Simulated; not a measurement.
## Single-point calculation, with input and output: TaN

TaN (P-6m2, 2 atoms in the cell), computed with DFT PBEsol, scalar-relativistic, plane waves, PAW, no spin polarisation.

The structure derives from an entry of the Crystallography Open Database. It belongs to a series of runs on one base structure; here: strain +0.080 along x and y, +0.080 along z, atoms carried along. Figures and captions count atoms from 1; the log counts them from 0 in places.

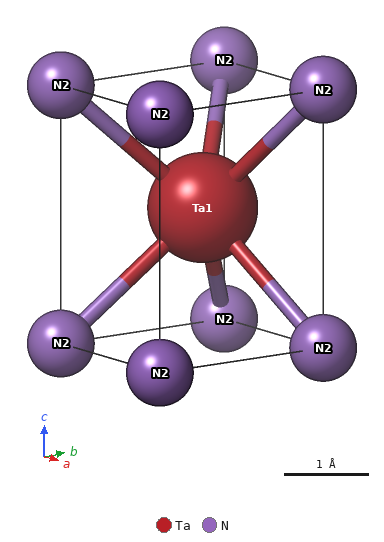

Figure 1. The structure as given in the input (ball-and-stick view of the cell of the calculation, seen slightly off an axis; atoms are numbered from 1 in the order of the input). An atom can appear more than once, as a periodic image. Near neighbours in the periodic cell (some may lie outside the picture): Ta has 6 N at 2.39 Å and 8 Ta at 3.10 to 3.16 Å; N has 6 Ta at 2.39 Å.

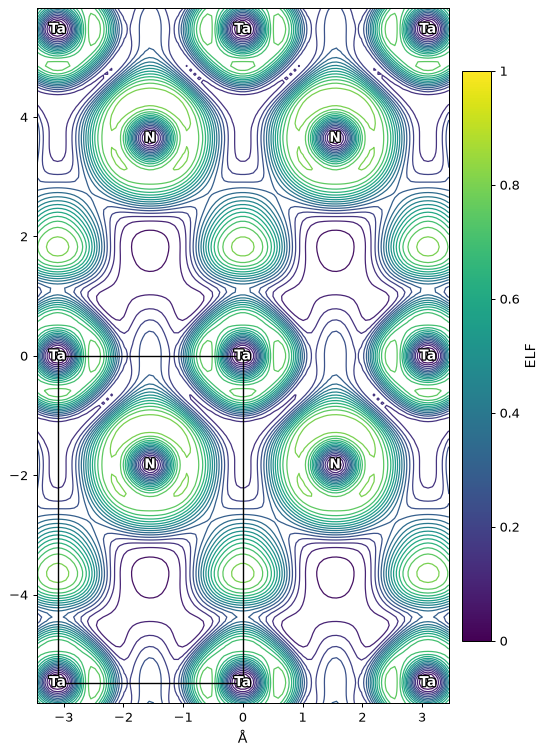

Figure 2. Electron localisation function on the (110) plane of the conventional cell. Atoms in the plane: Ta and N. Ta–N (2.39 Å): the ELF is about 0.20 at the midpoint; no shared pair; the contact is polar. Ta–Ta (3.10 Å): the ELF is about 0.30 at the midpoint (no localised pair between them). The strong features right at Ta lie inside the PAW spheres (semicore, d or f shells) and say nothing about bonding. In a PAW calculation such maps are meaningful between the atoms, not at the nuclei.

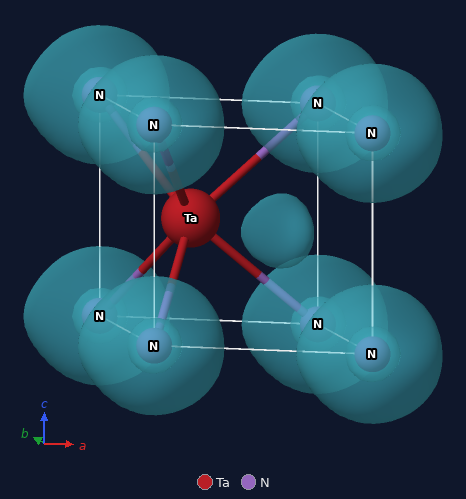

Figure 3. Isosurface of the electron localisation function at 0.6 (cyan), seen slightly off an axis. Core shells and regions of very low density are left out. Sticks mark near contacts. The outline is the cell set on symmetry axes. Along the contacts the grid gives the following. Ta–N (2.39 Å): the ELF is about 0.20 at the midpoint (no shared pair; the contact is polar). Ta–Ta (3.10 Å): the ELF is about 0.30 at the midpoint; no localised pair between them.

The input and output of the run follow.

### Input
```yaml
crystal:
  lattice:
    - [3.1579081683, 0.0, 0.0]
    - [-1.5789540842, 2.7348286966, 0.0]
    - [0.0, 0.0, 3.100385854]
  atoms:
    - { symbol: Ta, position: [0.3333333333, 0.6666666667, 0.5] }
    - { symbol: "N", position: [0.0, 0.0, 0.0] }
basis:
  ecutwfc: 420
kpoints:
  mp_grid: { grid: [24, 24, 20] }
hamiltonian:
  xc: pbesol
scf:
  occupations: { method: gaussian, width: 0.15 }
output:
  forces: true
  stress: true
  eigenvalues: true
  write_density: true
  write_potential: true
  elf: true
  volumetric_format: npy
```

Launch command:
```bash
dft run input.yaml --threads 2 --pin off --max-ram 5120MiB --backend cpu --events-out ev --progress --plain --runs-dir out
```

### Log
```
Engine: dft, x86_64-unknown-linux-gnu
Pseudopotentials: kind: paw
Pseudopotential: Ta, paw, valence charge 13, recommended cutoff 420 eV (normal), Ta.paw
Pseudopotential: N, paw, valence charge 5, recommended cutoff 420 eV (normal), N.paw
Functional definition: PBEsol
  exchange = pbesol_x
  correlation = pbesol_c
Crystal: 2 atoms, lattice volume = 26.776 Å³
Basis set: ecut = 420 eV, 527 PW (Γ), exchange–correlation on 48×48×48 points (8 copies of the dense FFT grid, shifted against one another)
Bands: 13, of which v1, the nominal top of the filled ones, is band 9 counted from 1 (8 counted from 0)
Symmetry: 12 space group operations
Space group: P-6m2 (ITA 187), of the structure as read, at distance tolerance 3.0e-5 Å
k-points: 671 of 11520 (time reversal used)
Non-local potential: Ta, projectors of the file, l = 0: 3, l = 1: 2, l = 2: 2, l = 3: 1
Non-local potential: N, projectors of the file, l = 0: 2, l = 1: 2, l = 2: 1
PAW form: soft (Blöchl's): semilocal exchange-correlation on the pseudo side does not see the compensation charge
PAW frozen core: Ta, regenerated for the run's functional, and the local potential with it (the file was generated under x = pbe(κ = 0.804, μ = 0.2195149727645171), c = pbe(β = 0.06672455060314922))
PAW frozen core: N, regenerated for the run's functional, and the local potential with it (the file was generated under x = pbe(κ = 0.804, μ = 0.2195149727645171), c = pbe(β = 0.06672455060314922))
PAW one-centre angular grid: Ta, 590 points (default); XC on 64 Gauss nodes
PAW one-centre angular grid: N, 110 points (default); XC on 64 Gauss nodes
Initial density: superposition of atomic densities (neutral atoms: chi_scale 0, normalization atom), corrected by the library's trained network
Initial wavefunctions: pseudopotential atomic-orbital guess
Functional: x = pbesol(κ = 0.804, μ = 0.12345679012345678), c = pbesol(β = 0.046)
SCF iter   1: F=—  HF=-10186.580888 eV  |F-HF|=—  |Δ(HF+E_count)|=         —  Δρ=1.39e-2  dr2=4.66e-2  ethr=1.77e-3  ⟨swp⟩=5.1  Hψ=42273  notcnv=0
preconditioner: auto → none  [metal: Δε(μ)=0.004 eV  Ē_g=9.056 eV  σ=0.150 eV  W_gap=0.01  n_scr=8 (ndim 8)  ℏωp=22.7 eV  f_vac=0.000  D(μ)=0.10/eV (n_scr^D=0)  sad-step TF]
SCF iter   2: F=—  HF=-10186.574763 eV  |F-HF|=—  |Δ(HF+E_count)|=   6.13e-3  Δρ=7.61e-3  dr2=1.61e-2  ethr=2.59e-4  ⟨swp⟩=1.0  Hψ=14091  notcnv=0
SCF iter   3: F=—  HF=-10186.571869 eV  |F-HF|=—  |Δ(HF+E_count)|=   2.89e-3  Δρ=6.33e-4  dr2=8.03e-5  ethr=8.97e-5  ⟨swp⟩=2.0  Hψ=10648  notcnv=0
SCF iter   4: F=—  HF=-10186.571843 eV  |F-HF|=—  |Δ(HF+E_count)|=   2.59e-5  Δρ=1.17e-4  dr2=1.98e-6  ethr=4.46e-7  ⟨swp⟩=2.0  Hψ=14097  notcnv=0
iter 5 did not close the SCF: its close was put off for the readings that it lacked (scf_convergence_deferred on its scf_iter line)
SCF iter   5: F=-10186.571843 eV  HF=-10186.571843 eV  |F-HF|=9.92e-9  |Δ(HF+E_count)|=   1.15e-7  Δρ=1.17e-5  dr2=1.10e-8  ethr=1.10e-8  ⟨swp⟩=2.1  Hψ=11859  notcnv=0
SCF iter   6: F=-10186.571843 eV  HF=-10186.571843 eV  |F-HF|=1.47e-10  |Δ(HF+E_count)|=   1.15e-8  Δρ=2.01e-6  dr2=4.18e-10  ethr=6.13e-11  ⟨swp⟩=5.6  Hψ=47630  notcnv=0
SCF 1 converged in 6 iterations: F = -10186.571843 eV  dr2 = 4.18e-10
  greatest PAW one-centre occupation: 1.000 electrons in one spin orbital (limit 2), on the Ta atom at site 0 (counted from 0), in its partial waves of l = 0
SCF converged after 6 iterations
Free energy (F): -10186.571843 eV
Harris-Foulkes:  -10186.571843 eV  (|F-HF|=1.47e-10)
Internal energy: -10186.570791 eV  (E = F + TS)
E sigma→0 (E₀):  -10186.571317 eV
Entropy (-TS):   -0.001052 eV (-0.526 meV/atom)
Fermi energy:    15.615611 eV
--- Per-component energies (eV) ---
  E_band       = -130.278214
  E_kinetic    = 484.347203
  E_local      = -748.450515  (includes V_loc(G=0)·N_el)
  E_nonlocal   = 59.976021
  E_hartree    = 240.717218
  E_xc         = -273.134898
  E_vxc        = -275.443317  (∫ρ·V_xc dr)
  E_paw        = -8393.065002  (= ΣΔE_a)
  E_vpaw       = -132.141970  (= ΣTr[D̂ρ^β])
  E_aug_tail   = 0.000257  (compensation charges beyond the density's cutoff)
  E_ewald      = -1557.202821
  E_core_change = 0.241745  (= ΣΔE_core)
  E_smearing   = -0.001052  (= −TS)
  E_closure    = 0.000000  (closes the sum)
  Σ components = -10186.571843   (vs F -10186.571843, Δ=0.00e0)
--- Forces (eV/Å), atoms counted from 1 ---
  atom   1  Ta     0.00000000     0.00000000     0.00000000
  atom   2  N      0.00000000     0.00000000     0.00000000
  max |Σ_I F_I| component: 2.78e-16 eV/Å
--- Stress (GPa, compression-positive) ---
      -48.601122      -0.000000       0.000000
        0.000000     -48.601122       0.000000
        0.000000       0.000000     -54.304237
  P = ⅓ Tr σ = -50.5022 GPa (-505.022 kbar)
--- Band table (eV; the first three rows and the last of 671) ---
  k-point 0: bands = ["-53.3708", "-19.7114", "-19.5226", "-19.5226", "-0.5054", "11.9557", "11.9557", "12.2834", "13.0462", "16.3332", "18.3206", "18.3206", "18.4946"]
  k-point 1: bands = ["-53.3704", "-19.7220", "-19.5218", "-19.5218", "-0.4716", "11.9722", "11.9722", "11.9812", "13.2906", "16.4462", "17.9439", "17.9439", "18.8078"]
  k-point 2: bands = ["-53.3691", "-19.7525", "-19.5193", "-19.5193", "-0.3725", "11.4164", "12.0202", "12.0202", "13.7138", "16.7544", "17.4697", "17.4697", "19.0915"]
  k-point 670: bands = ["-53.3227", "-20.0132", "-19.8070", "-19.7836", "1.1591", "9.1052", "9.9716", "12.0459", "15.2020", "18.4664", "19.2813", "20.5686", "21.3246"]
```

### Summary

```json
{"quantity": "outcome", "value": "converged"}
{"quantity": "space group (tolerance 0.01 Å)", "value": "P-6m2 (187)"}
{"quantity": "electrons treated", "value": "18"}
{"quantity": "free energy", "value": "−10186.5718 eV"}
{"quantity": "Fermi energy", "value": "15.616 eV"}
{"quantity": "gap on the k-point mesh", "value": "none (metallic)"}
{"quantity": "pressure", "value": "−50.50 GPa"}
{"quantity": "largest force (length of the vector)", "value": "under 0.001 eV/Å"}
{"quantity": "hardware", "value": "2 threads of AMD EPYC (Zen 3), 32 GiB of memory available, shared host"}
{"quantity": "wall time", "value": "9.1 s (CPU time 18 s)"}
{"quantity": "peak memory", "value": "0.61 GiB"}
```

### Remarks

Spin–orbit coupling is left out, which matters for Ta. The cell is under a tension of 51 GPa at this level, so it is not at its volume of zero pressure.
